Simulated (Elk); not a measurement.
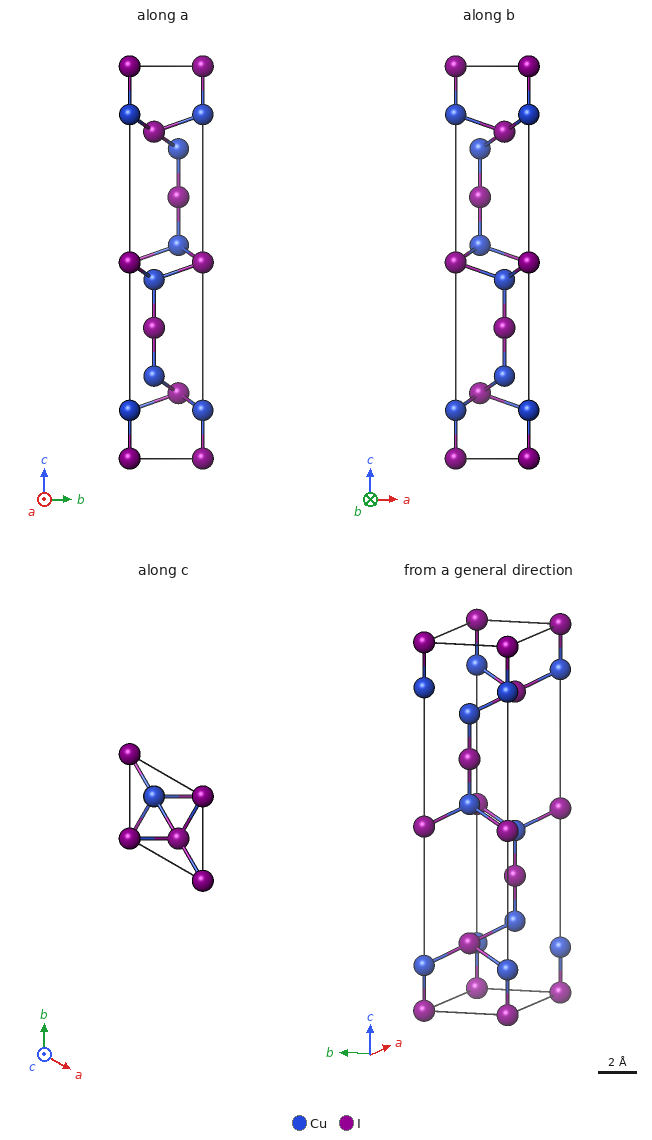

View along the a axis, along the b axis, along the c axis and from a general direction, drawn as a ball-and-stick model. The edges of the conventional unit cell are marked.

The cell is given by a = 4.444 Å, b = 4.444 Å, c = 20.649 Å, α = 90.00°, β = 90.00°, γ = 120.00°.

Counted as bonded: Cu–I up to 3.31 Å (cut-off distances).

> Determine the stoichiometry.

CuI. The cell holds 6 Cu, 6 I, counting shared atoms by their share.

> Which crystal system and lattice type is this?

Rhombohedral (trigonal R) lattice; the crystal system is trigonal.

> To which atoms is each Cu bonded?

Four I in a distorted tetrahedral arrangement at about 2.5 to 2.7 Å.

The model was built from a structure listed in the Materials Project. The cell was then strained or its atoms displaced on purpose. An electronic-structure calculation with Elk was run on it.

Time and hardware: the Elk run behind this (4 atoms in its input) took 12 min of wall time on one thread of Arm Neoverse N1. The command was `OMP_NUM_THREADS=1 elk`. The host was shared with other jobs.
